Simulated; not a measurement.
# A series of single points on Al₃Cu

System: Al₃Cu (4 atoms in the cell).
Method: DFT LDA, scalar-relativistic, plane waves, PAW, PAW set soft_1, no spin polarisation.

The 5 runs differ only in the geometry, by a strain of the cell at fixed fractional positions. Against run 3, the strain is εxx = −0.5 η, εyy = −0.47 η and εzz = η. The structure derives from a Materials Project entry.

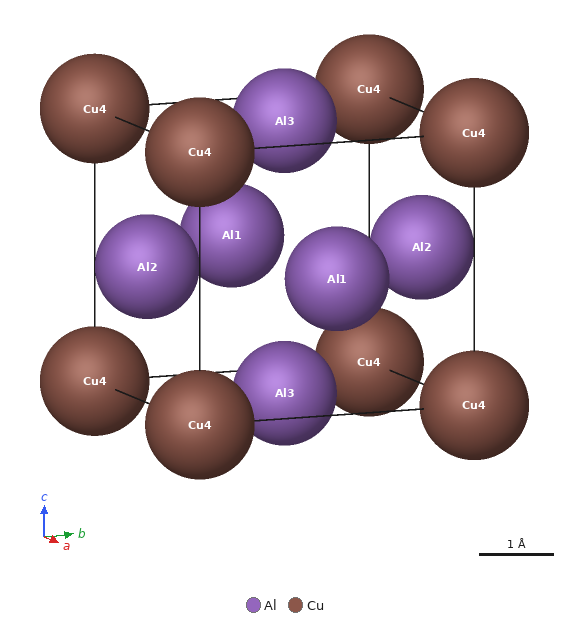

Figure 1. The structure of run 3 (spheres-only view of the cell of the calculation, seen slightly off an axis; atoms are numbered from 1 in the order of the input).

**Input of run 3**
```yaml
crystal:
  lattice:
    - [3.7583150909, 0.0, 0.0]
    - [0.0, 4.0412632705, 0.0]
    - [0.0, 0.0, 3.7650611306]
  atoms:
    - { symbol: Al, position: [0.0, 0.5, 0.5] }
    - { symbol: Al, position: [0.5, 0.0, 0.5] }
    - { symbol: Al, position: [0.5, 0.5, 0.0] }
    - { symbol: Cu, position: [0.0, 0.0, 0.0] }
basis:
  ecutwfc: 520.0
kpoints:
  mp_grid: { grid: [10, 10, 10] }
hamiltonian:
  xc: lda
  pseudopotentials: { kind: paw, paw: { folder: soft_1 } }
scf:
  occupations: { method: gaussian, width: 0.15 }
output:
  forces: true
  stress: true
  eigenvalues: true
```

Command:
```bash
dft run input.yaml --threads 2 --pin off --max-ram 4096MiB --backend cpu --events-out ev --progress --plain --runs-dir out
```

Run 4 differs from it as follows:
```diff
-    - [3.7583150909, 0.0, 0.0]
-    - [0.0, 4.0412632705, 0.0]
-    - [0.0, 0.0, 3.7650611306]
+    - [3.6684963909, 0.0, 0.0]
+    - [0.0, 3.9514445705, 0.0]
+    - [0.0, 0.0, 3.9446985308]
```

**Results, with one run withheld**

| run | strain parameter η (%) | free energy per atom, from the lowest run given (meV) | pressure (GPa) |
| --- | --- | --- | --- |
| 1 | −4.7814 | 27.91 | 1.25 |
| 2 | −2.3958 | 11.34 | 0.83 |
| 3 | 0.0000 | 0.00 | 0.51 |
| 4 | 4.7712 | ? | ? |
| 5 | 9.5526 | 27.76 | 1.21 |

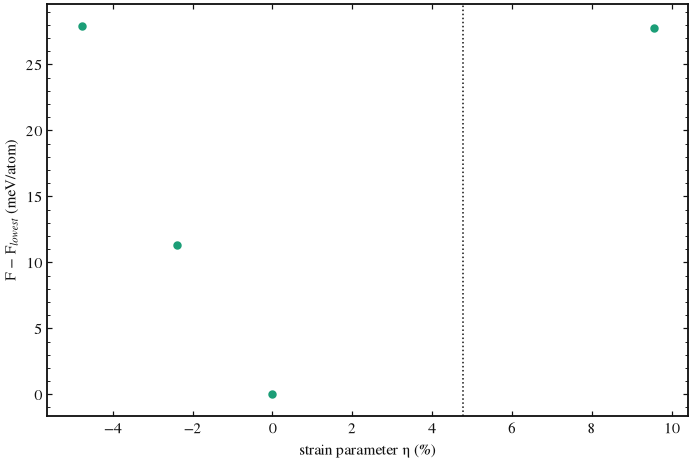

Figure 2. Free energy per atom of the runs given; the dotted line marks run 4.

Estimate the energy of run 4 from the others.

A quadratic polynomial in the coordinate, fitted to the 4 runs given, misses them by at most 0.54 meV per atom. With x = η − 0.5939, it reads F = −1.1838 − 2.1983 x + 0.60573 x² (meV per atom). At run 4 it gives 0.20 meV per atom, and the run itself gives −0.58. The fit has its minimum at η = 2.4085 %.

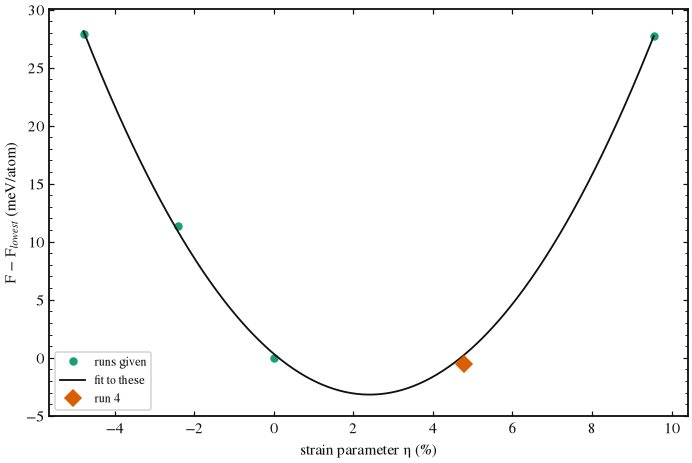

Figure 3. The fit and the withheld run.

**Output, shortened to warnings, some set-up lines, iterations and results (run 4)**
```
Warning: [file] the record states the generating functional pbe (its physics header spells it `PBE`), which answers neither for hamiltonian.xc's functional nor for the lda family's — results may be inconsistent (PPs are generated against a specific XC)
Warning: [file] the record states the generating functional pbe (its physics header spells it `PBE`), which answers neither for hamiltonian.xc's functional nor for the lda family's — results may be inconsistent (PPs are generated against a specific XC)
Basis set: ecut = 520 eV, 1517 PW (Γ)
Symmetry: 8 space group operations
k-points: 216 of 1000
Initial density: superposition of atomic densities (chi_scale 0.1, normalization cell, long waves kept (reshape's long-wave potential 0.00 eV rms))
[...]
SCF iter   1: F=—  HF=-8099.698068 eV  |F-HF|=—  |Δ(HF+E_count)|=         —  Δρ=4.20e-1  dr2=7.76e1  ethr=3.10e-3  ⟨swp⟩=5.8  Hψ=20031  notcnv=0
SCF iter   2: F=—  HF=-8095.873255 eV  |F-HF|=—  |Δ(HF+E_count)|=    3.82e0  Δρ=1.69e-1  dr2=1.45e1  ethr=3.10e-3  ⟨swp⟩=2.1  Hψ=9530  notcnv=0
SCF iter   3: F=—  HF=-8094.801019 eV  |F-HF|=—  |Δ(HF+E_count)|=    1.07e0  Δρ=7.32e-2  dr2=3.17e0  ethr=3.10e-3  ⟨swp⟩=2.2  Hψ=6742  notcnv=0  defer=15
SCF iter   4: F=—  HF=-8094.496531 eV  |F-HF|=—  |Δ(HF+E_count)|=   3.04e-1  Δρ=2.98e-2  dr2=5.77e-1  ethr=3.10e-3  ⟨swp⟩=2.1  Hψ=6102  notcnv=0  defer=15
SCF iter   5: F=—  HF=-8094.406652 eV  |F-HF|=—  |Δ(HF+E_count)|=   8.99e-2  Δρ=8.47e-3  dr2=3.29e-2  ethr=2.06e-3  ⟨swp⟩=2.2  Hψ=6207  notcnv=0  defer=18
SCF iter   6: F=—  HF=-8094.406556 eV  |F-HF|=—  |Δ(HF+E_count)|=   9.59e-5  Δρ=3.28e-3  dr2=5.65e-3  ethr=1.18e-4  ⟨swp⟩=1.0  Hψ=4538  notcnv=0  defer=18
SCF iter   7: F=—  HF=-8094.405579 eV  |F-HF|=—  |Δ(HF+E_count)|=   9.77e-4  Δρ=8.59e-4  dr2=2.78e-4  ethr=2.02e-5  ⟨swp⟩=2.2  Hψ=5590  notcnv=0  defer=18
SCF iter   8: F=—  HF=-8094.405560 eV  |F-HF|=—  |Δ(HF+E_count)|=   1.88e-5  Δρ=3.32e-4  dr2=5.11e-5  ethr=9.94e-7  ⟨swp⟩=1.0  Hψ=3857  notcnv=0  defer=18
SCF iter   9: F=—  HF=-8094.405550 eV  |F-HF|=—  |Δ(HF+E_count)|=   1.03e-5  Δρ=1.04e-4  dr2=5.19e-6  ethr=1.82e-7  ⟨swp⟩=1.0  Hψ=3862  notcnv=0  defer=18
SCF iter  10: F=—  HF=-8094.405549 eV  |F-HF|=—  |Δ(HF+E_count)|=   7.18e-7  Δρ=1.59e-5  dr2=1.13e-7  ethr=1.85e-8  ⟨swp⟩=2.0  Hψ=4901  notcnv=0  defer=18
SCF iter  11: F=-8094.405549 eV  HF=-8094.405549 eV  |F-HF|=1.12e-10  |Δ(HF+E_count)|=   1.39e-8  Δρ=4.49e-7  dr2=1.50e-10  ethr=3.57e-10  ⟨swp⟩=4.8  Hψ=13230  notcnv=0
SCF 1 converged in 11 iterations: F = -8094.405549 eV  dr2 = 1.50e-10
SCF converged after 11 iterations
Free energy (F): -8094.405549 eV
Harris-Foulkes:  -8094.405549 eV  (|F-HF|=1.12e-10)
Internal energy: -8094.386847 eV  (E = F + TS)
E sigma→0 (E₀):  -8094.396198 eV
Entropy (-TS):   -0.018702 eV (-4.676 meV/atom)
Fermi energy:    10.337179 eV
--- Per-component energies (eV) ---
  E_band       = -444.260369
  E_kinetic    = 334.842619
  E_local      = -6438.314595  (includes V_loc(G=0)·N_el)
  E_nonlocal   = 923.874809
  E_hartree    = 2834.378587
  E_xc         = -183.170873
  E_vxc        = -180.433471  (∫ρ·V_xc dr)
  E_paw        = -3080.705434  (= ΣΔE_a)
  E_vpaw       = -752.987662  (= ΣTr[D̂ρ^β])
  E_aug_tail   = 0.000347  (compensation charges beyond the density's cutoff)
  E_ewald      = -2485.909116
  E_core_change = 0.616811  (= ΣΔE_core)
  E_smearing   = -0.018702  (= −TS)
  E_closure    = 0.000000  (closes the sum)
  Σ components = -8094.405549   (vs F -8094.405549, Δ=0.00e0)
--- Forces (eV/Å), atoms counted from 1 ---
  atom   1  Al    -0.00000000    -0.00000000     0.00000000
  atom   2  Al     0.00000000     0.00000000     0.00000000
  atom   3  Al    -0.00000000     0.00000000     0.00000000
  atom   4  Cu     0.00000000     0.00000000     0.00000000
  max |Σ_I F_I| component: 7.89e-31 eV/Å
--- Stress (GPa, compression-positive) ---
        5.298724       0.000000       0.000000
        0.000000      -2.109958       0.000000
        0.000000       0.000000      -1.930588
  P = ⅓ Tr σ = 0.4194 GPa (4.194 kbar)
```

The program warns: the PAW datasets were made with another functional.

Run times: 5 timed runs behind this (LDA single point; inputs of 4 atoms) needed 18 to 22 s of wall time each (median 19 s), on 2 threads of Arm Neoverse N1. The hosts were shared, so the times are rough. The program was a development build.
